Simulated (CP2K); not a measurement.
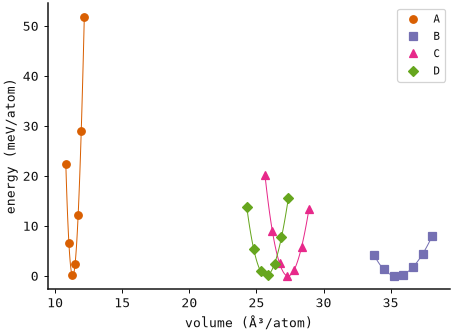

Plotted: energy against volume, with one curve for each compound, for CaSe, HfN, KBr and SnSe (all in space group Fm-3m (No. 225)). The labels are replaced by letters.

How it was computed, with CP2K 2026.2: DFT in Gaussian orbitals with a plane-wave density, no spin polarisation; energies at scaled volumes of the given cell, shape and fractions fixed, counted from the fit's minimum, third-order Birch-Murnaghan fit. Level: PBEsol.

- occupations: Fermi–Dirac
- smearing width: 0.05 eV
- potentials: GTH PBE with UZH TZVP basis
- density cutoff: 6123 eV

Question: Which letter stands for which compound?

Answer: A: HfN; B: KBr; C: SnSe; D: CaSe.

Run times: 4 timed runs behind this (PBEsol equation of state; inputs of 2 atoms) needed 2.8 to 7.5 min of wall time each, on one thread of AMD EPYC 7571 or Intel Xeon 6975P-C (Granite Rapids). The hosts were shared with other jobs.
